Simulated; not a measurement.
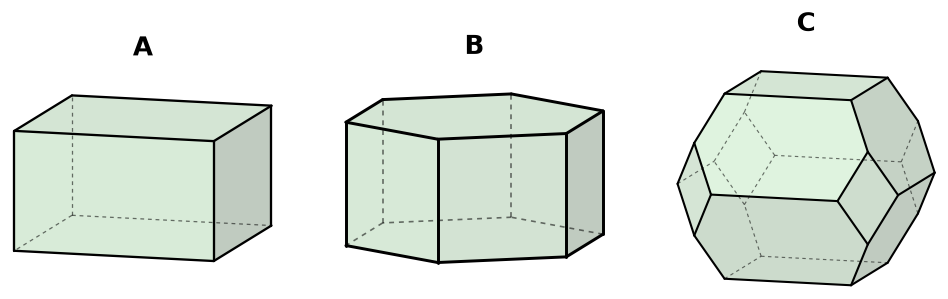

First Brillouin zones computed for the structures below (computed or model cells, partly hypothetical), each scaled to its frame and seen from the same direction (third Cartesian axis up).

Match each zone to its crystal.
1. Hg, No. 194, P6_3/mmc, a = 3.46 Å, b = 3.46 Å, c = 5.49 Å, α = 90.00°, β = 90.00°, γ = 120.00°
2. KMgSb, P4/nmm, No. 129, origin choice 1, a = 4.81 Å, b = 4.81 Å, c = 8.20 Å, α = 90.00°, β = 90.00°, γ = 90.00°
3. InAgS2, No. 122, I-42d, a = 5.83 Å, b = 5.83 Å, c = 11.20 Å, α = 90.00°, β = 90.00°, γ = 90.00°

A is 2 (primitive tetragonal, a parallelepiped); B is 1 (primitive hexagonal, a hexagonal prism); C is 3 (body-centred tetragonal, a truncated octahedron).

Run times: 3 timed runs behind this needed 2.3 to 19 s of wall time each, on 1 to 4 threads of Arm Neoverse N1 or Intel Xeon 6975P-C (Granite Rapids). Shared hosts; development build.
